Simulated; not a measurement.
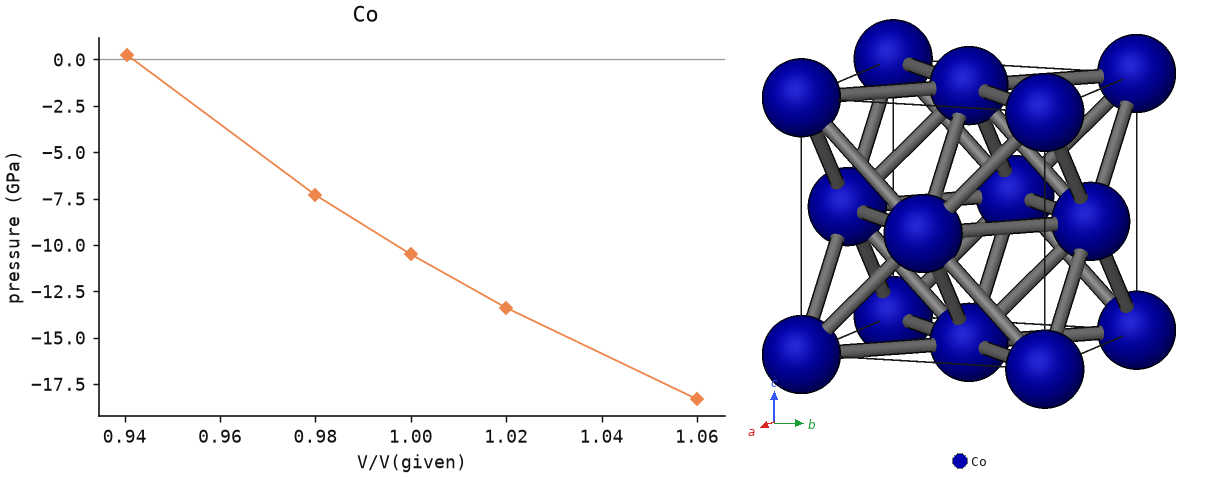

The figure shows the pressure against V/V(given) for Co, space group Fm-3m (No. 225). The conventional cell is drawn beside the plot.

Starting cell:
```xyz
1
Lattice="0.0000 1.7957 1.7957 1.7957 0.0000 1.7957 1.7957 1.7957 0.0000" Properties=species:S:1:pos:R:3 pbc="T T T"
Co    0.0000    0.0000    0.0000
```

How it was computed, with an electronic-structure code: periodic Kohn-Sham DFT of a crystal at fixed atoms, scaled to the stated factor times the given cell; pressure positive in compression. Level: PBE, collinear spin. The state reached is ferromagnetic.

```
       setting            value
        method  frozen-core PAW
    relativity           scalar
        k mesh         16×16×16
   occupations      Fermi–Dirac
smearing width          0.08 eV
   wave cutoff           420 eV
       PAW set           soft_2
```

V(given) is 11.58 Å³/atom.

From this curve and the settings, what does the calculation give for the cell moment at the same points?

The cell moment rises from 1.631 μB at V/V(given) 0.941 to 1.754 μB at 1.060.

```
V/V(given)  cell moment (μB)
     0.941             1.631
     0.980             1.681
     1.000             1.705
     1.020             1.725
     1.060             1.754
```

Caveats: the moment on Co can depend on the start.

Cost: 5 timed runs behind this needed 4 to 26 s of wall time each (median 4.4 s), on one thread (processor not recorded). The program was a development build.
